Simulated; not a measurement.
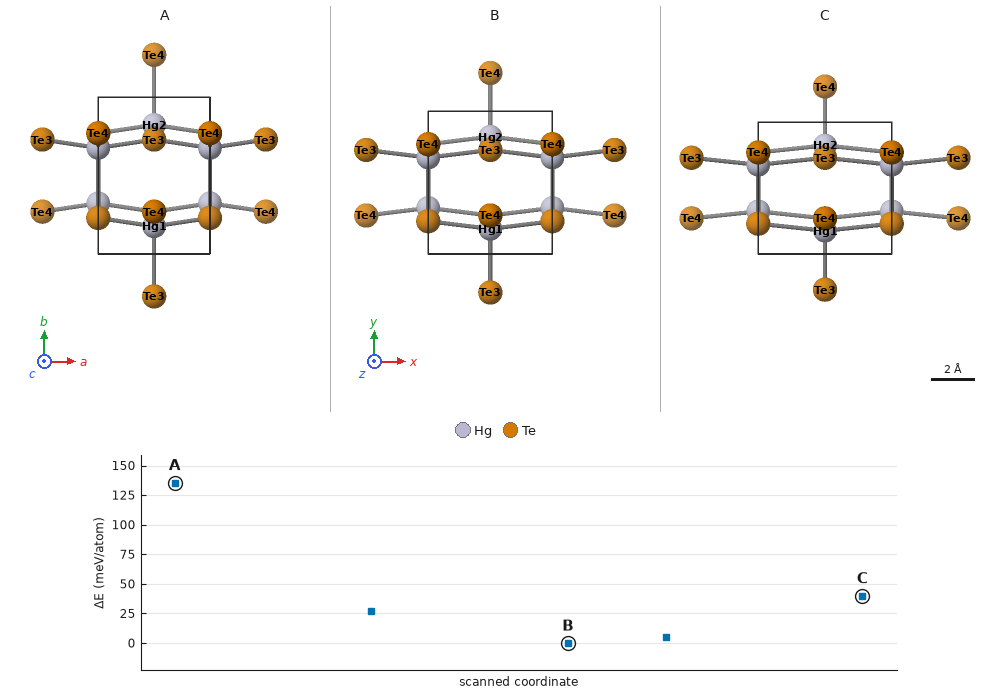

Frames of a one-coordinate scan of solid HgTe (Cmcm). x, y and z are the Cartesian axes of the input. Style: ball-and-stick. Shown: the conventional cell (2 times the calculation's cell), along the c axis. Lengths and directions refer to the drawn axes.

These are results of DFT r2SCAN, scalar-relativistic, plane waves, PAW, not measurements. (plane-wave cutoff 500 eV; k-point mesh 12 × 12 × 8; occupations gaussian; smearing width 0.15 eV; no spin polarisation). Energies (free energies at the smearing named) are counted from the relaxed crystal.

Which coordinate changes from frame to frame?

The cell is strained along x and oppositely along y, with the atoms kept at their fractional coordinates. In the frames the strain is −0.10 (A), 0.00 (B), 0.075 (C). The lowest computed point lies at the strain 0.00 (0.0 meV/atom). At the ends of the scan the energy is 135.6 meV/atom (−0.10) and 40.0 meV/atom (0.075). The distortion keeps the space group Cmcm. At the strain −0.10 the cell of the drawing goes a 5.907 → 5.316 Å, b 6.784 → 7.463 Å.

Time and hardware: 5 of the runs behind this (r2SCAN single point; inputs of 4 atoms) took 15 s to 2.8 min of wall time each (median 1.8 min), on 1 to 2 threads of AMD EPYC 9R45 (Zen 5) or Intel Xeon at 2.7 GHz. The hosts were shared, so the times are rough. The program was a development build.
